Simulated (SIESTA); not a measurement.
**A series of single points on Pb$_{2}$O**

System: Pb$_{2}$O (Pn-3m, 6 atoms in the cell).
Method: Kohn-Sham DFT of a periodic cell, LDA, PseudoDojo 0.4 standard, converted to PSML, no spin polarisation (SIESTA 5.4.2).

The 7 runs differ only in the geometry, by an even scaling of the cell at fixed fractional positions. The structure derives from an entry of the Crystallography Open Database.

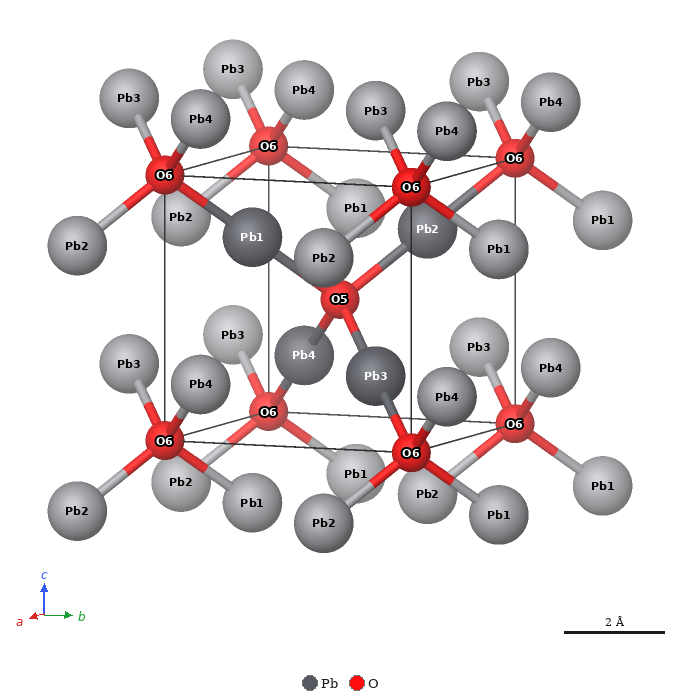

Figure 1. The structure of run 4 (ball-and-stick view of the cell of the calculation, seen slightly off an axis; neighbours outside the cell are drawn fainter; atoms are numbered from 1 in the order of the input). An atom can appear more than once, as a periodic image.

**Input of run 4**
```
SystemName                      Pb2O
SystemLabel                     Pb2O
NumberOfSpecies                 2
NumberOfAtoms                   6
%block ChemicalSpeciesLabel
  1  82 Pb
  2   8 O
%endblock ChemicalSpeciesLabel

LatticeConstant                 1.0 Ang
%block LatticeVectors
     5.3800000000     0.0000000000     0.0000000000
     0.0000000000     5.3800000000     0.0000000000
     0.0000000000     0.0000000000     5.3800000000
%endblock LatticeVectors
AtomicCoordinatesFormat         Fractional
%block AtomicCoordinatesAndAtomicSpecies
     0.7500000000     0.2500000000     0.7500000000  1  Pb
     0.2500000000     0.7500000000     0.7500000000  1  Pb
     0.7500000000     0.7500000000     0.2500000000  1  Pb
     0.2500000000     0.2500000000     0.2500000000  1  Pb
     0.5000000000     0.5000000000     0.5000000000  2  O
     0.0000000000     0.0000000000     0.0000000000  2  O
%endblock AtomicCoordinatesAndAtomicSpecies

%block kgrid.MonkhorstPack
    4   0   0  0.0
    0   4   0  0.0
    0   0   4  0.0
%endblock kgrid.MonkhorstPack
XC.Functional                   LDA
XC.Authors                      PW92
PAO.BasisSize                   DZP
PAO.EnergyShift                 0.003 Ry
Mesh.Cutoff                     800 Ry
OccupationFunction              FD
ElectronicTemperature           0.05 eV
MaxSCFIterations                120
SCF.MustConverge                false
SCF.Mixer.Method                Pulay
SCF.Mixer.Weight                0.25
SCF.Mixer.History               8
SCF.DM.Tolerance                5.0e-05
SCF.H.Tolerance                 1.0e-03 eV
WriteForces                     true
Charge.Mulliken                 end
%block PAO.Basis
  Pb 4
  n=6 0 2
    6.142 0.000
  n=6 1 2
    8.773 0.000
  n=5 2 2
    4.164 0.000
  n=6 2 1
    8.773
%endblock PAO.Basis
```

Command:
```bash
siesta < Pb2O.fdf > Pb2O.out 2>&1
```

Run 6 differs from it as follows:
```diff
-     5.3800000000     0.0000000000     0.0000000000
-     0.0000000000     5.3800000000     0.0000000000
-     0.0000000000     0.0000000000     5.3800000000
+     5.4507975926     0.0000000000     0.0000000000
+     0.0000000000     5.4507975926     0.0000000000
+     0.0000000000     0.0000000000     5.4507975926
```

**Results, with one run withheld**

| run | volume per atom (Å³) | free energy per atom, from the lowest run given (meV) | pressure (GPa) |
| --- | --- | --- | --- |
| 1 | 24.396 | 12.11 | 3.37 |
| 2 | 24.915 | 3.72 | 1.83 |
| 3 | 25.434 | 0.00 | 0.51 |
| 4 | 25.953 | 0.41 | −0.73 |
| 5 | 26.473 | 4.51 | −1.78 |
| 6 | 26.992 | ? | ? |
| 7 | 27.511 | 22.42 | −3.66 |

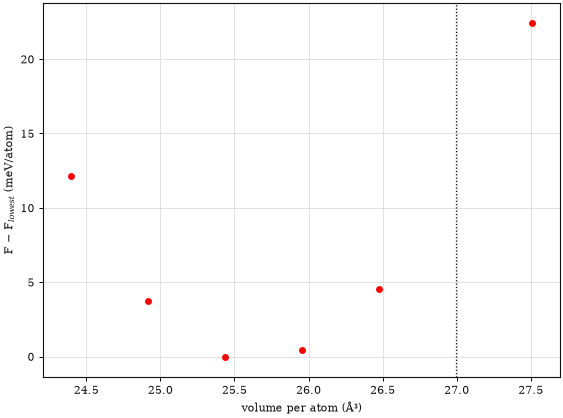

Figure 2. Free energy per atom of the runs given; the dotted line marks run 6.

What should run 6 give?

A cubic polynomial in V^(−2/3) (the Birch–Murnaghan form), fitted to the 6 runs given, misses them by at most 0.02 meV per atom. With x = V^(−2/3) − 0.11469 Å⁻², it reads F = −0.23333 − 529.2 x + 8.2167e+05 x² + 1.477e+06 x³ (meV per atom). At run 6 it gives 11.98 meV per atom, and the run itself gives 11.95. The slope of the fit gives a pressure −dF/dV of −2.78 GPa there, and the run prints −2.78 GPa. The fit has its minimum at 25.638 Å³ per atom, where V d²F/dV² gives 60.5 GPa: the bulk modulus at this level, since symmetry fixes the shape and the positions.

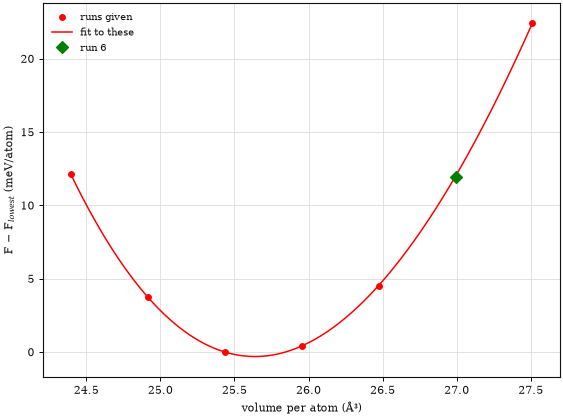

Figure 3. The fit and the withheld run.

**Some lines of the output (run 6)**
```
[...]
outcell: Cell volume (Ang**3)        :    161.9497
stepf: Fermi-Dirac step function
siesta: Etot    =     -8530.465578
siesta: FreeEng =     -8530.490886
        iscf     Eharris(eV)        E_KS(eV)     FreeEng(eV)     dDmax    Ef(eV) dHmax(eV)
siesta: E_KS(eV) =            -8542.1715
siesta: E_KS - E_eggbox =     -8542.1715
siesta: Etot    =     -8542.171482
siesta: FreeEng =     -8542.192599
siesta:         Fermi =      -5.098983
siesta: Cell volume =        161.949707 Ang**3
    Orbital volume contribution        =           6.652806 eV
```

Notes: Points of doubt noted for this run: mulliken charges of long orbitals. Spin–orbit coupling is left out, which matters for Pb. With a small basis of atomic orbitals these values can differ much from converged plane-wave results.

Cost: 7 timed runs behind this (LDA single point; inputs of 6 atoms) needed 1.9 to 2.3 min of wall time each (median 2.1 min), on one thread of Arm Neoverse V2. Launch command of the longest: `siesta Pb2O.fdf > Pb2O.out 2>&1`. The hosts were shared with other jobs.
